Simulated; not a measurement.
## Single-point calculation, with input and output: ZnInGaO$_{4}$ (part 2 of 2)

Continued. System: ZnInGaO$_{4}$ (R3m, 42 atoms in the cell). Method: DFT PBE, scalar-relativistic, plane waves, PAW, no spin polarisation; cutoff 420 eV, 2×2×1 k-mesh, Gaussian smearing of 0.05 eV. The structure derives from a Materials Project entry.

Output, continued:
```
  k-point 0: bands = ["-10.6205", "-10.2166", "-10.2166", "-9.9356", "-9.8394", "-9.8394", "-9.7361", "-9.4134", "-9.4134", "-9.4009", "-9.3470", "-9.3470", "-9.1514", "-9.0843", "-9.0843", "-9.0639", "-9.0639", "-9.0344", "-8.9286", "-8.9286", "-8.8417", "-8.8417", "-8.8304", "-8.7637", "-5.5983", "-5.5980", "-5.4927", "-5.4927", "-5.4082", "-5.4082", "-5.3814", "-5.3814", "-5.3814", "-5.3105", "-5.2955", "-5.2955", "-5.2709", "-5.2709", "-5.2575", "-5.2575",
      "-5.2310", "-5.2302", "-5.2302", "-5.2292", "-5.2292", "-5.2190", "-5.2180", "-5.2027", "-4.9450", "-4.9351", "-4.9351", "-4.9196", "-4.8881", "-4.8879", "-4.8329", "-4.8166", "-4.8166", "-4.7436", "-4.7139", "-4.7139", "-4.7003", "-4.7003", "-4.6551", "-4.6551", "-4.6534", "-4.6534", "-4.6389", "-4.6389", "-4.6388", "-4.5742", "-4.5724", "-4.5616", "-4.5616", "-4.5377", "-4.5305", "-4.5305", "-4.4190", "-4.1589", "-4.1589", "-4.1443",
      "-4.1443", "-4.1308", "-4.1308", "-3.7923", "1.1289", "1.4388", "1.4388", "2.0140", "2.0140", "2.4522", "2.4522", "2.6040", "2.7558", "2.7558", "2.8570", "2.8618", "2.8618", "2.8955", "2.8964", "2.9604", "3.0037", "3.0037", "3.0842", "3.2215", "3.2215", "3.2424", "3.2725", "3.2725", "3.2887", "3.4361", "3.4361", "3.5025", "3.5025", "3.6155", "3.6155", "3.7058", "3.7439", "3.7439", "3.7777", "3.7777",
      "3.8546", "3.8546", "3.8706", "3.8718", "3.8748", "3.8748", "3.9373", "4.0052", "4.1642", "4.1642", "4.2355", "4.3237", "4.3786", "4.3815", "4.3815", "4.4888", "4.4888", "4.5153", "4.5153", "4.9455", "4.9455", "5.0338", "5.0338", "5.3568", "5.3568", "5.4219", "5.4242", "5.5250", "5.5274", "5.5274", "5.5604", "5.5604", "5.5857", "5.6320", "6.1956", "6.1956", "6.3314", "6.3314", "6.3456", "6.3456",
      "6.3528", "6.5247", "6.5278", "6.5675", "6.5675", "6.5938", "6.5938", "6.5943", "6.7592", "7.0513", "7.0669", "7.0669", "7.0728", "7.0760", "7.1557", "7.1557", "7.2291", "7.2291", "7.3145", "7.3887", "7.4904", "7.4904", "7.4910", "7.4910", "7.8354", "7.8380", "8.8942", "12.0002", "12.0002", "12.0268", "12.7001", "13.0324", "13.1030", "13.1030", "13.4356", "13.5872", "13.9483", "13.9483", "13.9817", "13.9817",
      "14.3146", "15.0742", "15.1056", "15.1056", "15.5815", "15.5815", "15.8239", "15.8239", "15.9613", "15.9613", "16.2294", "16.2919", "16.2919", "16.3324", "16.3324"]
  k-point 1: bands = ["-10.6015", "-10.2103", "-10.2103", "-9.9380", "-9.8394", "-9.8394", "-9.8004", "-9.4245", "-9.4245", "-9.4050", "-9.3470", "-9.3470", "-9.1171", "-9.1160", "-9.1160", "-9.0639", "-9.0639", "-8.9876", "-8.8917", "-8.8917", "-8.8719", "-8.8417", "-8.8417", "-8.7441", "-5.5983", "-5.5981", "-5.4926", "-5.4926", "-5.4079", "-5.4079", "-5.3814", "-5.3814", "-5.3813", "-5.3106", "-5.2955", "-5.2955", "-5.2707", "-5.2707", "-5.2575", "-5.2575",
      "-5.2310", "-5.2302", "-5.2302", "-5.2291", "-5.2291", "-5.2191", "-5.2181", "-5.1970", "-4.9647", "-4.9443", "-4.9395", "-4.9395", "-4.8881", "-4.8879", "-4.8335", "-4.8165", "-4.8165", "-4.7437", "-4.7151", "-4.7151", "-4.7012", "-4.7012", "-4.6550", "-4.6550", "-4.6534", "-4.6534", "-4.6216", "-4.6216", "-4.6035", "-4.5742", "-4.5724", "-4.5616", "-4.5616", "-4.5400", "-4.5294", "-4.5294", "-4.4190", "-4.1709", "-4.1709", "-4.1443",
      "-4.1443", "-4.1307", "-4.1307", "-3.7933", "1.0661", "1.4388", "1.4388", "2.0744", "2.0744", "2.4525", "2.4525", "2.5768", "2.6734", "2.7109", "2.7109", "2.7552", "2.7552", "2.8685", "2.8685", "2.8955", "2.8964", "3.0608", "3.1547", "3.1547", "3.2288", "3.2401", "3.2806", "3.2806", "3.3462", "3.4907", "3.4907", "3.6046", "3.6046", "3.6278", "3.6278", "3.7965", "3.7965", "3.8317", "3.8317", "3.8726",
      "3.8738", "3.8805", "3.8805", "3.8815", "3.8815", "3.9224", "3.9403", "4.0940", "4.1536", "4.1536", "4.2244", "4.3233", "4.4037", "4.4511", "4.4511", "4.4903", "4.4903", "4.6310", "4.6310", "4.9389", "4.9389", "5.0897", "5.0897", "5.3850", "5.4053", "5.4076", "5.4082", "5.4082", "5.4791", "5.5081", "5.5081", "5.5162", "5.5162", "5.6770", "5.6770", "5.6898", "6.0954", "6.3733", "6.3733", "6.3766",
      "6.4969", "6.4969", "6.5461", "6.5461", "6.5619", "6.5619", "6.5660", "6.5691", "6.7434", "6.7728", "7.0474", "7.0506", "7.1592", "7.1592", "7.1775", "7.1775", "7.2008", "7.2008", "7.3213", "7.4902", "7.4902", "7.5646", "7.5646", "7.5704", "7.8333", "7.8358", "10.2794", "10.6446", "12.2931", "12.2931", "12.5967", "12.5967", "12.9346", "12.9633", "13.5757", "13.8604", "13.9818", "13.9818", "14.0482", "14.0482",
      "14.3102", "14.9818", "15.1057", "15.1057", "15.8239", "15.8239", "15.8398", "15.8398", "15.9615", "15.9615", "16.0522", "16.0522", "16.1284", "16.3326", "16.3326"]
  k-point 2: bands = ["-10.2987", "-10.2987", "-10.0363", "-10.0363", "-10.0363", "-10.0363", "-9.4832", "-9.4832", "-9.3705", "-9.3705", "-9.3705", "-9.3705", "-9.0815", "-9.0815", "-9.0569", "-9.0569", "-9.0569", "-9.0569", "-8.9102", "-8.9102", "-8.8939", "-8.8939", "-8.8939", "-8.8939", "-5.4925", "-5.4925", "-5.4768", "-5.4768", "-5.4207", "-5.4207", "-5.4207", "-5.4207", "-5.3053", "-5.3053", "-5.3053", "-5.3053", "-5.2894", "-5.2894", "-5.2894", "-5.2894",
      "-5.2642", "-5.2642", "-5.2323", "-5.2323", "-5.2323", "-5.2323", "-5.2241", "-5.2241", "-4.9488", "-4.9488", "-4.9208", "-4.9208", "-4.9208", "-4.9208", "-4.7809", "-4.7809", "-4.7809", "-4.7809", "-4.7628", "-4.7628", "-4.7233", "-4.7233", "-4.7049", "-4.7049", "-4.7049", "-4.7049", "-4.6224", "-4.6224", "-4.5712", "-4.5712", "-4.5712", "-4.5712", "-4.5559", "-4.5559", "-4.4658", "-4.4658", "-4.4658", "-4.4658", "-4.2279", "-4.2279",
      "-3.9365", "-3.9365", "-3.9365", "-3.9365", "1.4204", "1.4204", "1.4204", "1.4204", "2.1897", "2.1897", "2.7839", "2.7839", "2.7839", "2.7839", "2.7890", "2.7890", "3.0056", "3.0056", "3.0056", "3.0056", "3.0853", "3.0853", "3.0885", "3.0885", "3.1818", "3.1818", "3.1818", "3.1818", "3.4538", "3.4538", "3.4538", "3.4538", "3.5193", "3.5193", "3.6467", "3.6467", "3.6467", "3.6467", "3.8555", "3.8555",
      "3.8638", "3.8638", "3.8953", "3.8953", "3.8953", "3.8953", "4.2210", "4.2210", "4.2210", "4.2210", "4.4504", "4.4504", "4.4504", "4.4504", "4.5310", "4.5310", "4.7880", "4.7880", "4.7891", "4.7891", "4.7891", "4.7891", "5.0775", "5.0775", "5.0775", "5.0775", "5.2872", "5.2872", "5.6326", "5.6326", "5.6326", "5.6326", "5.7374", "5.7374", "5.9991", "5.9991", "6.0560", "6.0560", "6.0560", "6.0560",
      "6.2589", "6.2589", "6.7010", "6.7010", "6.7010", "6.7010", "6.9161", "6.9161", "6.9161", "6.9161", "7.0077", "7.0077", "7.1232", "7.1232", "7.2239", "7.2239", "7.2239", "7.2239", "7.3950", "7.3950", "7.4895", "7.4895", "7.5516", "7.5516", "7.5516", "7.5516", "11.4625", "11.4625", "12.6197", "12.6197", "12.9215", "12.9215", "12.9215", "12.9215", "13.3021", "13.3021", "13.3021", "13.3021", "13.7602", "13.7602",
      "14.1161", "14.1161", "14.1161", "14.1161", "15.2799", "15.2799", "15.5598", "15.5598", "15.5598", "15.5598", "16.2647", "16.2647", "16.2647", "16.2647", "16.3001"]
  k-point 3: bands = ["-10.2954", "-10.2954", "-10.0336", "-10.0336", "-10.0336", "-10.0336", "-9.4909", "-9.4909", "-9.3674", "-9.3674", "-9.3674", "-9.3674", "-9.0925", "-9.0925", "-9.0925", "-9.0925", "-9.0903", "-9.0903", "-8.8971", "-8.8971", "-8.8633", "-8.8633", "-8.8633", "-8.8633", "-5.4925", "-5.4925", "-5.4763", "-5.4763", "-5.4207", "-5.4207", "-5.4207", "-5.4207", "-5.3066", "-5.3066", "-5.3066", "-5.3066", "-5.2899", "-5.2899", "-5.2899", "-5.2899",
      "-5.2641", "-5.2641", "-5.2323", "-5.2323", "-5.2323", "-5.2323", "-5.2241", "-5.2241", "-4.9432", "-4.9432", "-4.9262", "-4.9262", "-4.9262", "-4.9262", "-4.7785", "-4.7785", "-4.7785", "-4.7785", "-4.7628", "-4.7628", "-4.7310", "-4.7310", "-4.7050", "-4.7050", "-4.7050", "-4.7050", "-4.6084", "-4.6084", "-4.5686", "-4.5686", "-4.5686", "-4.5686", "-4.5559", "-4.5559", "-4.4658", "-4.4658", "-4.4658", "-4.4658", "-4.2405", "-4.2405",
      "-3.9348", "-3.9348", "-3.9348", "-3.9348", "1.4747", "1.4747", "1.4747", "1.4747", "2.1840", "2.1840", "2.6812", "2.6812", "2.6812", "2.6812", "2.7877", "2.7877", "2.9328", "2.9328", "3.0252", "3.0252", "3.0252", "3.0252", "3.0844", "3.0844", "3.2065", "3.2065", "3.2065", "3.2065", "3.3833", "3.3833", "3.3833", "3.3833", "3.6364", "3.6364", "3.6888", "3.6888", "3.6888", "3.6888", "3.8636", "3.8636",
      "3.8943", "3.8943", "3.8943", "3.8943", "4.0011", "4.0011", "4.2018", "4.2018", "4.2018", "4.2018", "4.3305", "4.3305", "4.3305", "4.3305", "4.6440", "4.6440", "4.6440", "4.6440", "4.7253", "4.7253", "4.7976", "4.7976", "5.0102", "5.0102", "5.4854", "5.4854", "5.4854", "5.4854", "5.5727", "5.5727", "5.6087", "5.6087", "5.6087", "5.6087", "5.9725", "5.9725", "6.3133", "6.3133", "6.3133", "6.3133",
      "6.4059", "6.4059", "6.5154", "6.5154", "6.5154", "6.5154", "6.9610", "6.9610", "6.9610", "6.9610", "7.0090", "7.0090", "7.0439", "7.0439", "7.1758", "7.1758", "7.1758", "7.1758", "7.3972", "7.3972", "7.3972", "7.3972", "7.4716", "7.4716", "7.4972", "7.4972", "11.7215", "11.7215", "12.3572", "12.3572", "12.9173", "12.9173", "12.9173", "12.9173", "13.2091", "13.2091", "13.2091", "13.2091", "13.6904", "13.6904",
      "14.2363", "14.2363", "14.2363", "14.2363", "15.3484", "15.3484", "15.5742", "15.5742", "15.5742", "15.5742", "16.1942", "16.1942", "16.2102", "16.2102", "16.2102"]
```

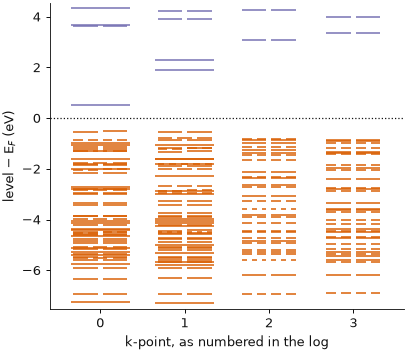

*Kohn–Sham levels near the Fermi level (dotted) at the few k-points that the log prints; levels within 0.02 eV of each other stand side by side.*

Among these points the highest filled and lowest empty levels are 1.06 eV apart, which is the gap on the mesh.

The run behind this (42 atoms in its input) needed 20 s on 4 threads of Arm Neoverse N1, with a peak memory of 2.3 GiB. The command was `dft run input.yaml --threads 4 --pin off --max-ram 10240MiB --backend cpu --events-out ev --progress --plain --runs-dir out`. The host was shared, so the time is rough. The program was a development build.
